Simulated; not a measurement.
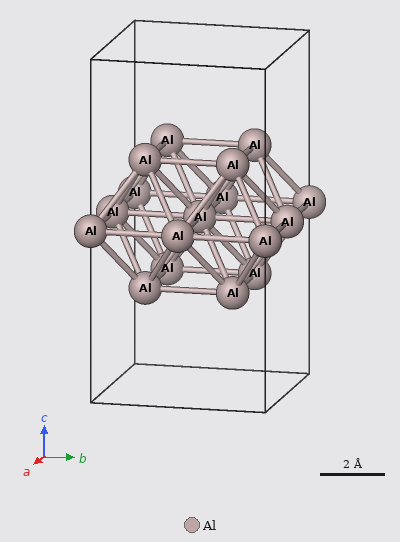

The structure (ball-and-stick view of the cell of the calculation, with the vacuum cut short, seen slightly off an axis).

Single-point calculation of Al

System: Al (slab, 12 atoms in the cell).
Method: DFT, PBE, dispersion d3bj, plane waves, PAW, PAW set soft_1, no spin polarisation.

The structure derives from an entry of the Crystallography Open Database. Figures and captions count atoms from 1; the log counts them from 0 in places.

## Input
```yaml
crystal:
  lattice:
    - [5.7135165838, 0.0, 0.0]
    - [0.0, 5.7135165838, 0.0]
    - [0.0, 0.0, 19.6746954361]
  atoms:
    - { symbol: Al, position: [0.25, 0.25, 0.203306832] }
    - { symbol: Al, position: [0.25, 0.75, 0.203306832] }
    - { symbol: Al, position: [0.75, 0.25, 0.203306832] }
    - { symbol: Al, position: [0.75, 0.75, 0.203306832] }
    - { symbol: Al, position: [0.0, 0.0, 0.3092728611] }
    - { symbol: Al, position: [0.0, 0.5, 0.3092728611] }
    - { symbol: Al, position: [0.5, 0.0, 0.3092728611] }
    - { symbol: Al, position: [0.5, 0.5, 0.3092728611] }
    - { symbol: Al, position: [0.25, 0.25, 0.415492858] }
    - { symbol: Al, position: [0.25, 0.75, 0.415492858] }
    - { symbol: Al, position: [0.75, 0.25, 0.415492858] }
    - { symbol: Al, position: [0.75, 0.75, 0.415492858] }
kpoints:
  mp_grid: { grid: [5, 5, 1] }
hamiltonian:
  xc: pbe
  pseudopotentials: { kind: paw, paw: { folder: soft_1 } }
  dispersion: d3bj
scf:
  occupations: { method: gaussian, width: 0.1 }
output:
  forces: true
  eigenvalues: true
efield:
  axis: 3
  dipole_correction: true
  ramp_width: 0.04
```

Launch command:
```bash
dft run input.yaml --threads 1 --pin off --max-ram 3072MiB --backend cpu --events-out ev --progress --plain --runs-dir out
```

## Log
```
Engine: dft, x86_64-unknown-linux-gnu
Pseudopotentials: kind: paw
Pseudopotential: Al, paw, valence charge 3, recommended cutoff 420 eV (normal), [file]
Functional definition: PBE
  parameter kappa = 0.804
  parameter beta = 0.06672455060314922
  exchange = pbe_x(kappa = kappa, mu = beta*pi^2/3)
  correlation = pbe_c(beta = beta)
Crystal: 12 atoms, lattice volume = 642.266 Å³
Basis set: ecut = 420 eV, 12653 PW (Γ), exchange–correlation on 80×80×270 points (8 copies of the dense FFT grid, shifted against one another)
Bands: 30, of which v1, the nominal top of the filled ones, is band 18 counted from 1 (17 counted from 0)
Symmetry: 32 space group operations
Space group: P4mm (ITA 99), of the structure as read, at distance tolerance 8.6e-5 Å
k-points: 6 of 25
Non-local potential: Al, projectors of the file, l = 0: 2, l = 1: 2, l = 2: 1
PAW form: soft (Blöchl's): semilocal exchange-correlation on the pseudo side does not see the compensation charge
PAW one-centre angular grid: Al, 110 points (default); XC on 64 Gauss nodes
Initial density: superposition of atomic densities (neutral atoms: chi_scale 0, normalization atom)
Initial wavefunctions: pseudopotential atomic-orbital guess
Functional: x = pbe(κ = 0.804, μ = 0.2195149727645171), c = pbe(β = 0.06672455060314922)
SCF iter   1: F=—  HF=-6450.379812 eV  |F-HF|=—  |Δ(HF+E_count)|=         —  Δρ=1.41e-2  dr2=7.44e0  ethr=3.10e-3  p=-0.000 e·Å  D=-2.18e-8 V/Å  ΔV_dip=0.00 eV  dr2_dipole=3.03e-5  V_vac-E_F(+/−)=6.15/6.15 eV  ⟨swp⟩=7.8  Hψ=1101  notcnv=0
efield: sawtooth ramp at fractional position 0.7894 (placed from the atoms, in the widest stretch of the axis that holds none; the zero of the levels goes with the place), width 0.0400; the density the first Hamiltonian is built on has a dipole p = -0.000 e·Å; the dipole correction subtracts the counter field D = -2.18e-8 V/Å, which shifts the + side's vacuum level by +0.00 eV against the − side's; the planar-averaged density in the ramp window peaks in size at 1.9e-8 e/Å³
preconditioner: auto → LDOS  [metal: Δε(μ)=0.008 eV  Ē_g=6.008 eV  σ=0.100 eV  W_gap=0.04  n_scr=66 (ndim 8)  ℏωp=8.8 eV  f_vac=0.503  D(μ)=9.68/eV (n_scr^D=50)  β→1.0]
SCF iter   2: F=—  HF=-6448.861285 eV  |F-HF|=—  |Δ(HF+E_count)|=    1.52e0  Δρ=6.00e-3  dr2=6.03e-1  ethr=3.10e-3  p=0.000 e·Å  D=3.58e-5 V/Å  ΔV_dip=-0.00 eV  dr2_dipole=1.07e-7  V_vac-E_F(+/−)=5.02/5.02 eV  ⟨swp⟩=4.0  Hψ=459  notcnv=0  defer=20
SCF iter   3: F=—  HF=-6448.871870 eV  |F-HF|=—  |Δ(HF+E_count)|=   1.06e-2  Δρ=1.21e-3  dr2=3.72e-2  ethr=1.68e-3  p=0.000 e·Å  D=6.37e-5 V/Å  ΔV_dip=-0.00 eV  dr2_dipole=2.81e-7  V_vac-E_F(+/−)=4.67/4.67 eV  ⟨swp⟩=3.7  Hψ=314  notcnv=0  defer=20
SCF iter   4: F=—  HF=-6448.861944 eV  |F-HF|=—  |Δ(HF+E_count)|=   9.93e-3  Δρ=3.01e-4  dr2=7.72e-4  ethr=1.03e-4  p=0.000 e·Å  D=7.64e-5 V/Å  ΔV_dip=-0.00 eV  dr2_dipole=7.19e-7  V_vac-E_F(+/−)=4.54/4.54 eV  ⟨swp⟩=2.0  Hψ=268  notcnv=0  defer=20
SCF iter   5: F=—  HF=-6448.862241 eV  |F-HF|=—  |Δ(HF+E_count)|=   2.97e-4  Δρ=5.48e-5  dr2=9.53e-5  ethr=2.14e-6  p=0.000 e·Å  D=7.50e-5 V/Å  ΔV_dip=-0.00 eV  dr2_dipole=1.13e-6  V_vac-E_F(+/−)=4.52/4.52 eV  ⟨swp⟩=2.5  Hψ=342  notcnv=0  defer=20
SCF iter   6: F=—  HF=-6448.862127 eV  |F-HF|=—  |Δ(HF+E_count)|=   1.14e-4  Δρ=1.52e-5  dr2=1.18e-5  ethr=2.65e-7  p=0.000 e·Å  D=8.94e-5 V/Å  ΔV_dip=-0.00 eV  dr2_dipole=1.58e-6  V_vac-E_F(+/−)=4.51/4.51 eV  ⟨swp⟩=2.8  Hψ=264  notcnv=0  defer=20
SCF iter   7: F=—  HF=-6448.862126 eV  |F-HF|=—  |Δ(HF+E_count)|=   1.16e-6  Δρ=4.89e-6  dr2=6.99e-7  ethr=3.29e-8  p=0.000 e·Å  D=7.41e-5 V/Å  ΔV_dip=-0.00 eV  dr2_dipole=8.03e-8  V_vac-E_F(+/−)=4.51/4.51 eV  ⟨swp⟩=2.3  Hψ=256  notcnv=0  defer=20
SCF iter   8: F=-6448.862126 eV  HF=-6448.862126 eV  |F-HF|=1.83e-8  |Δ(HF+E_count)|=   1.57e-7  Δρ=9.30e-7  dr2=9.04e-9  ethr=2.78e-10  p=0.000 e·Å  D=7.81e-5 V/Å  ΔV_dip=-0.00 eV  dr2_dipole=3.42e-10  V_vac-E_F(+/−)=4.51/4.51 eV  ⟨swp⟩=16.0  Hψ=1171  notcnv=0
SCF 1 converged in 8 iterations: F = -6448.862126 eV  dr2 = 9.04e-9
  greatest PAW one-centre occupation: 0.484 electrons in one spin orbital (limit 2), on the Al atom at site 11 (counted from 0), in its partial waves of l = 0
SCF converged after 8 iterations
Free energy (F): -6448.862126 eV
Harris-Foulkes:  -6448.862126 eV  (|F-HF|=1.83e-8)
Internal energy: -6448.843353 eV  (E = F + TS)
E sigma→0 (E₀):  -6448.852740 eV
Entropy (-TS):   -0.018773 eV (-1.564 meV/atom)
Fermi energy:    -0.625887 eV
Dipole field:    D = 0.000064 V/Å  (p = 0.000228 e·Å, saw-weighted, corrected)
Work function:   Φ+ = 4.5072 eV   Φ− = 4.5084 eV
Levels:          The Fermi level and band energies are counted from a zero that moves with the ramp; work functions are not
--- Per-component energies (eV) ---
  E_band       = -158.803709
  E_kinetic    = 246.650272
  E_local      = -5359.114714  (includes V_loc(G=0)·N_el)
  E_nonlocal   = 122.006402
  E_hartree    = 2602.581022
  E_xc         = -438.953958
  E_vxc        = -332.083260  (∫ρ·V_xc dr)
  E_paw        = -5632.047087  (= ΣΔE_a)
  E_vpaw       = -41.427102  (= ΣTr[D̂ρ^β])
  E_aug_tail   = -0.000022  (compensation charges beyond the density's cutoff)
  E_efield     = 0.000000  (sawtooth field / dipole correction)
  E_vefield    = 0.000002  (∫n·V_field dr)
  E_ewald      = 2012.539929
  E_disp       = -2.505197  (pairwise vdW)
  E_smearing   = -0.018773  (= −TS)
  E_closure    = 0.000000  (closes the sum)
  Σ components = -6448.862126   (vs F -6448.862126, Δ=0.00e0)
--- Forces (eV/Å), atoms counted from 1 ---
  atom   1  Al     0.00000000    -0.00000000     0.09134644
  atom   2  Al     0.00000000    -0.00000000     0.09134644
  atom   3  Al     0.00000000    -0.00000000     0.09134644
  atom   4  Al     0.00000000    -0.00000000     0.09134644
  atom   5  Al     0.00000000    -0.00000000     0.01093232
  atom   6  Al     0.00000000    -0.00000000     0.01093232
  atom   7  Al     0.00000000    -0.00000000     0.01093232
  atom   8  Al     0.00000000    -0.00000000     0.01093232
  atom   9  Al    -0.00000000     0.00000000    -0.10227705
  atom  10  Al    -0.00000000    -0.00000000    -0.10227705
  atom  11  Al    -0.00000000    -0.00000000    -0.10227705
  atom  12  Al    -0.00000000    -0.00000000    -0.10227705
  max |Σ_I F_I| component: 6.82e-6 eV/Å
--- Band table (eV; the first three rows and the last of 6) ---
  k-point 0: bands = ["-10.6705", "-8.5688", "-6.2812", "-6.2812", "-6.1709", "-6.1709", "-5.3666", "-4.2730", "-4.2730", "-4.0748", "-4.0748", "-2.5109", "-2.5109", "-2.3706", "-1.3769", "-1.3769", "-1.2990", "-0.9535", "-0.5987", "-0.5987", "-0.5669", "-0.5669", "0.9087", "0.9805", "1.3848", "1.3848", "1.3929", "2.4108", "2.4108", "2.5057"]
  k-point 1: bands = ["-10.4901", "-8.3903", "-7.8114", "-6.1074", "-5.9957", "-5.7417", "-5.1892", "-4.3124", "-4.0950", "-3.9083", "-3.5635", "-3.4654", "-2.5816", "-2.2909", "-2.2021", "-1.5369", "-1.4829", "-1.2055", "-0.4336", "0.0812", "0.3254", "0.3326", "0.9063", "1.3016", "1.5515", "1.5563", "1.8049", "2.1705", "2.2035", "2.6700"]
  k-point 2: bands = ["-9.9504", "-9.0553", "-7.8562", "-6.9709", "-5.5881", "-5.4733", "-4.7306", "-4.6592", "-4.6152", "-3.7837", "-3.5647", "-3.4104", "-2.6965", "-2.5889", "-2.0889", "-1.6998", "-0.9132", "-0.6941", "-0.0008", "0.0550", "0.1475", "0.4080", "0.8379", "2.0499", "2.1132", "2.2396", "2.4171", "2.4431", "2.6968", "2.8635"]
  k-point 5: bands = ["-9.2337", "-8.3429", "-8.3429", "-7.4581", "-7.1469", "-6.2658", "-6.2658", "-5.3905", "-3.9560", "-3.0863", "-3.0863", "-2.2247", "-1.4746", "-1.4746", "-1.1829", "-1.0285", "-0.2370", "-0.2370", "0.2647", "0.4804", "0.5757", "0.5757", "0.5969", "0.7580", "1.8709", "2.1963", "2.1963", "2.4150", "2.4373", "2.9183"]
```

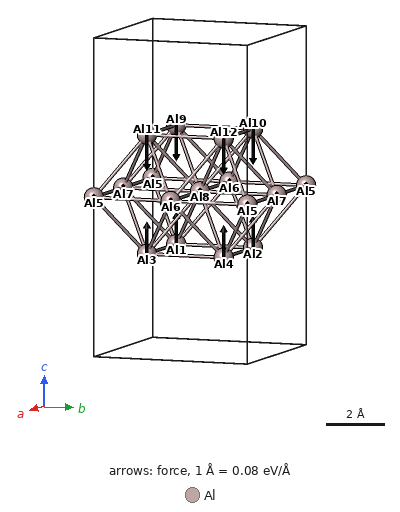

Forces on the atoms as black arrows (ball-and-stick view of the cell of the calculation, with the vacuum cut short, seen slightly off an axis; atoms are numbered from 1 in the order of the input). The largest act on Al9, Al10, Al11, Al12 (0.10 eV/Å); Al1, Al2, Al3, Al4 (0.09 eV/Å). The geometry is not a stationary point of this energy.

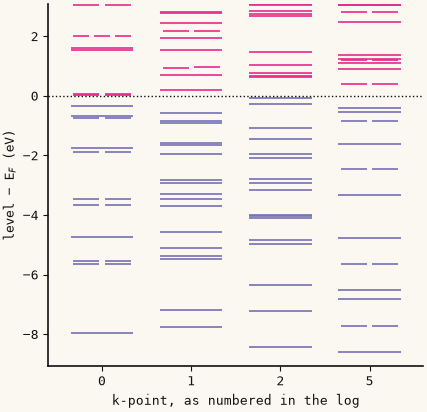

Kohn–Sham levels near the Fermi level (dotted) at the few k-points that the log prints; levels within 0.02 eV of each other stand side by side. The system is metallic on the full mesh.

## Summary

```tsv
quantity	value
outcome	converged
electrons treated	36
free energy	−6448.8621 eV
Fermi energy	−0.626 eV
gap on the k-point mesh	none (metallic)
largest force (length of the vector)	0.102 eV/Å
hardware	1 thread of AMD EPYC (Zen 3), 32 GiB of memory available, shared host
wall time	8.4 s
peak memory	0.59 GiB
```

## Remarks

Settings noted for this run: hamiltonian.dispersion set to d3bj; basis.ecutwfc removed.
